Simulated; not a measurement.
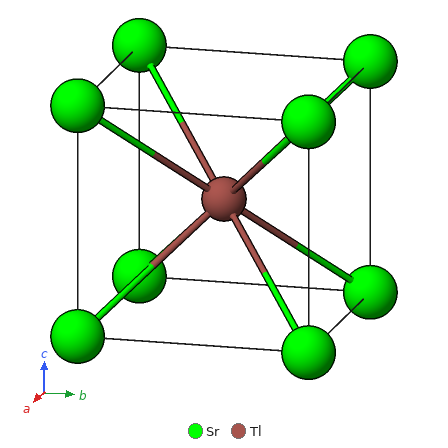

System: SrTl, space group Pm-3m (No. 221). The picture shows the cell.

The given structure:
```xyz
2
Lattice="4.1119 0.0000 0.0000 0.0000 4.1119 0.0000 0.0000 0.0000 4.1119" Properties=species:S:1:pos:R:3 pbc="T T T"
Sr    0.0000    0.0000    0.0000
Tl    2.0559    2.0559    2.0559
```

Method: deformation of a crystal at fixed volume, lengths along the axis scaled against those across it, fractional coordinates fixed, by plane-wave density functional theory with PAW datasets, free energies less that of the undisturbed cell, pressure positive in compression; scalar-relativistic. Level: PBE, no spin polarisation.

- wave cutoff: 420 eV
- k mesh: 16×16×16
- occupations: Gaussian
- smearing width: 0.15 eV
- k shift: (0, 0, 0) (mesh steps)
- start: relaxed
- path: trigonal
- axis direction: (0.5774, 0.5774, 0.5774) (Cartesian unit vector)

Describe the result: the energy change and pressure against relative axial ratio. The relative axial ratio takes the values 0.50, 0.60, 0.71, 0.85, 0.93, 1.00, 1.20, 1.41, 1.70, 2.00.

The energy change is 3813 meV/atom at relative axial ratio 0.50 and 350 meV/atom at 2.00; the lowest computed point is at relative axial ratio 1.00 (0 meV/atom). The pressure goes from 34.5 GPa at relative axial ratio 0.50 to 4.6 GPa at 2.00, not monotonically, with a low of 0.0 GPa at 1.00.

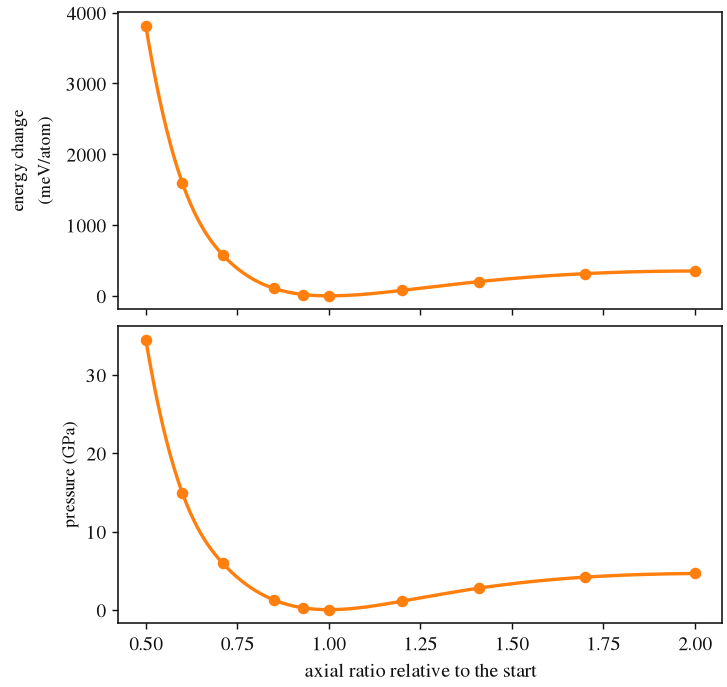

Cost: 10 of the runs behind this (PBE single point; inputs of 2 atoms) took 8.5 to 36 s of wall time each (median 25 s), on one thread of AMD EPYC 7R43 (Zen 3). Launch command: `dft run input.yaml --threads 1 --pin off --max-ram 2560MiB --backend cpu --events-out ev --progress --plain --runs-dir out`. The hosts were shared, so the times are rough. The program was a development build.
